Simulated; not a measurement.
**CsPbBr₃: density, localisation and related maps**

Input file:

```
crystal:
  lattice:
    - [5.94863082, 0.0, 0.0]
    - [0.0, 5.94863082, 0.0]
    - [0.0, 0.0, 5.94863082]
  atoms:
    - { symbol: Cs, position: [0.0, 0.0, 0.0] }
    - { symbol: Pb, position: [0.5, 0.5, 0.5] }
    - { symbol: Br, position: [0.5, 0.5, 0.0] }
    - { symbol: Br, position: [0.5, 0.0, 0.5] }
    - { symbol: Br, position: [0.0, 0.5, 0.5] }
basis:
  ecutwfc: 500
kpoints:
  mp_grid: { grid: [4, 4, 4] }
hamiltonian:
  xc: r2scan
scf:
  occupations: { method: gaussian, width: 0.02 }
output:
  forces: true
  stress: true
  eigenvalues: true
  write_density: true
  write_potential: true
  elf: true
  volumetric_format: npy
relax:
  adjacent_minimum: "off"
  f_tol: 0.005
  max_steps: 80
  cell: { stress_tol: 0.05 }
```

Launched as:

```sh
dft run input.yaml --threads 8 --pin off --max-ram 14336MiB --backend cpu --events-out ev --progress --plain --runs-dir out
```

Below, planes, directions and counts refer to the conventional cell (a = 5.95 Å, b = 5.95 Å, c = 5.95 Å, α = 90.00°, β = 90.00°, γ = 90.00°).

The fields are those of the relaxed geometry.

Space group Pm-3m; a cell that goes back to a database of computed crystals (as listed there, or changed since), not necessarily the ambient phase.

Theory: DFT r2SCAN, scalar-relativistic, plane waves, PAW.

In a PAW calculation such maps are meaningful between the atoms, not at the nuclei.

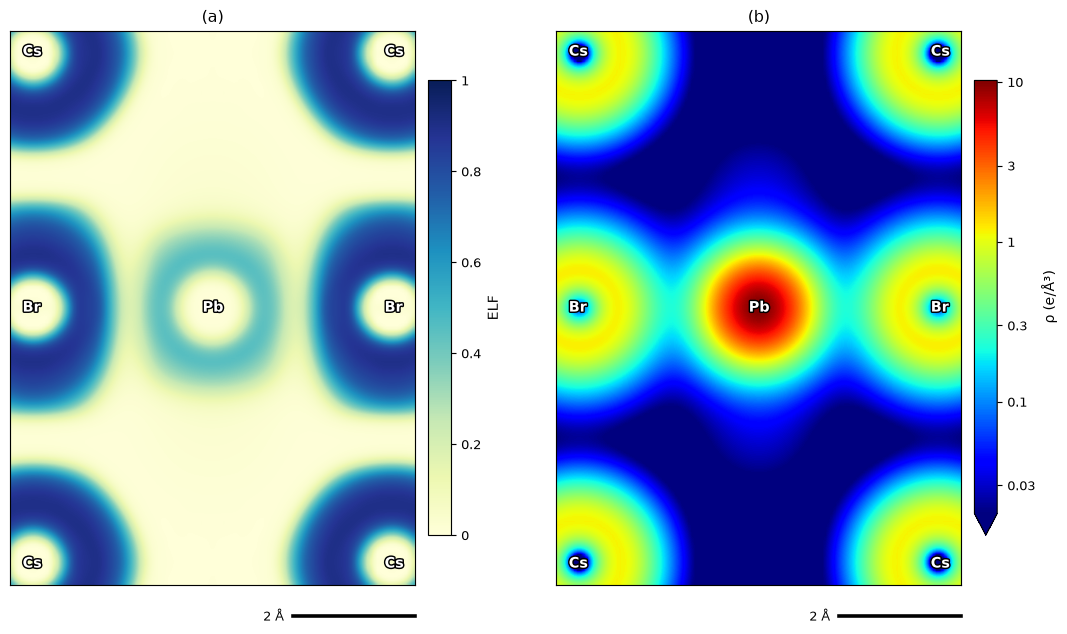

Figure 1. (a) electron localisation function; (b) valence electron density on the (110) plane of the conventional cell.

> Read the bonding off the picture.

Atoms in the plane: Cs, Pb and Br. Pb–Br (2.97 Å): ρ is about 0.23 e/Å³ halfway; the ELF is about 0.25 at the midpoint. Cs–Br (4.21 Å): ρ is about 0.02 e/Å³ halfway; the ELF is about 0 at the midpoint (a largely ionic contact). Between the atoms the lowest density in this plane is 0.004 e/Å³. The features right at Cs lie inside the PAW spheres, where the map follows smoothed inner orbitals and isn't to be read closely.

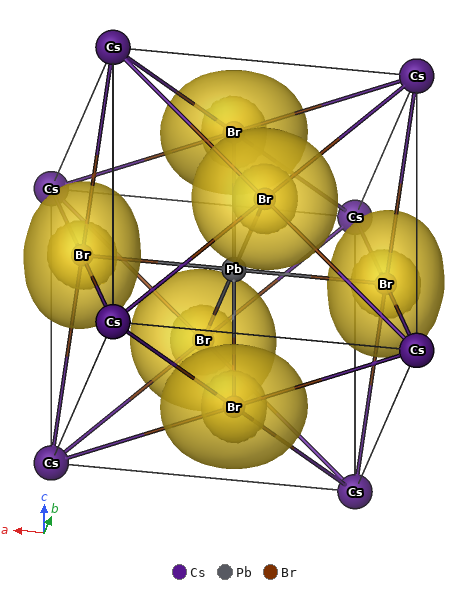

Figure 2. Isosurface of the ELF at 0.75 (yellow), seen at an oblique angle. Core shells and regions of very low density are left out. Sticks mark near contacts.

> What do the ELF domains correspond to?

The surface consists of three regions wrapped around Br (the valence shell of each), counted in one cell of 5 atoms. Regions shared between cells count once.

> Metal or insulator at this level of theory?

It is gapped, with a Kohn–Sham gap of 2.1 eV on the k-point mesh (the band edges may lie off the mesh, which would make the gap smaller).

The r2SCAN cell relaxation behind this (5 atoms in its input) took 3.9 s of wall time on 8 threads of Arm Neoverse V1, with a peak memory of 1.1 GiB. The host was shared with other jobs. The program was a development build.
